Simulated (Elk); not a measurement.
The structure in question:

```
CELL_PARAMETERS angstrom
6.38750 0.06387 0.00000
0.06387 6.38750 0.00000
0.00000 0.00000 6.38750
ATOMIC_POSITIONS crystal
S 0.50000 0.00000 0.00000
S 0.00000 0.50000 0.00000
S 0.00000 0.00000 0.50000
Ba 0.00000 0.00000 0.00000
S 0.50000 0.50000 0.50000
Ba 0.50000 0.50000 0.00000
Ba 0.50000 0.00000 0.50000
Ba 0.00000 0.50000 0.50000
```

Give a crystallographic description of this input.

Answer. The formula is BaS. Strictly the space group is Immm (No. 71, within 0.01 Å). It is a distorted form of a face-centred cubic structure, space group Fm-3m (No. 225) within 0.25 Å: rock salt (NaCl type). It has 8 atoms to the cell (4 Ba, 4 S). The coordination shell of S holds six Ba in an octahedral arrangement at 3.19 Å. Ba is coordinated by six S in an octahedral arrangement at 3.19 Å. The bonds build a three-dimensional framework.

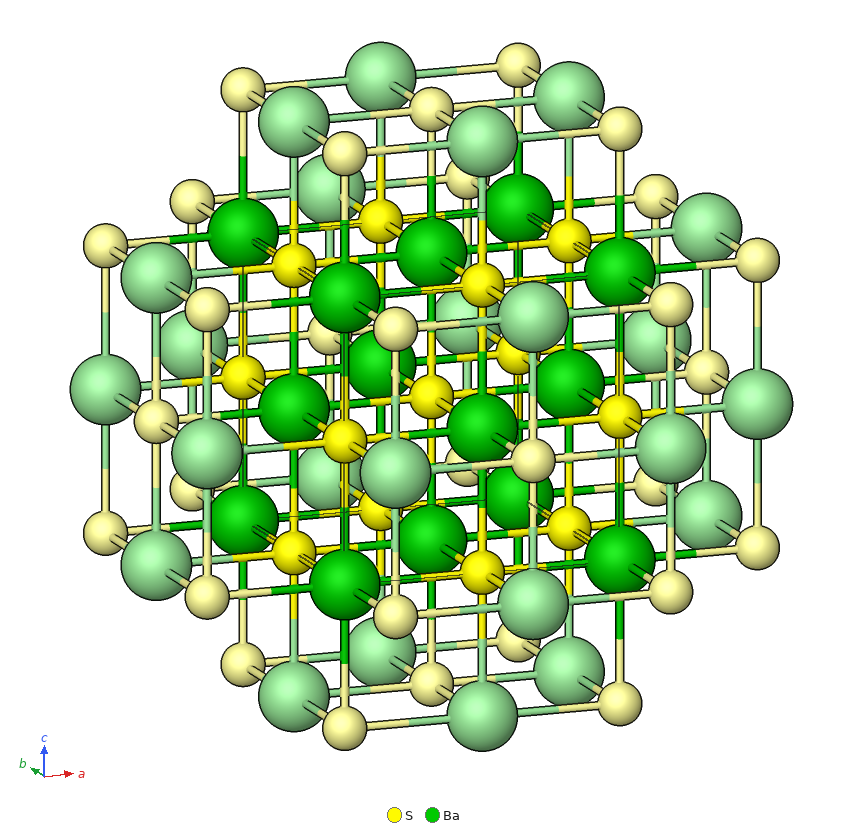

An orthographic ball-and-stick view of the structure, slightly off an axis. The edges of the drawn cell (a repeat of the simulation cell) are marked. Atoms just outside the outline that bond to atoms inside are added, in fainter colours.

It goes back to a structure as deposited in the Crystallography Open Database. The cell was then strained or its atoms displaced on purpose. A calculation with Elk used it as input.

Timing: the Elk run behind this (2 atoms in its input) took 72 s of wall time on one thread of Arm Neoverse N1. The command was `OMP_NUM_THREADS=1 elk`. The host was shared with other jobs.
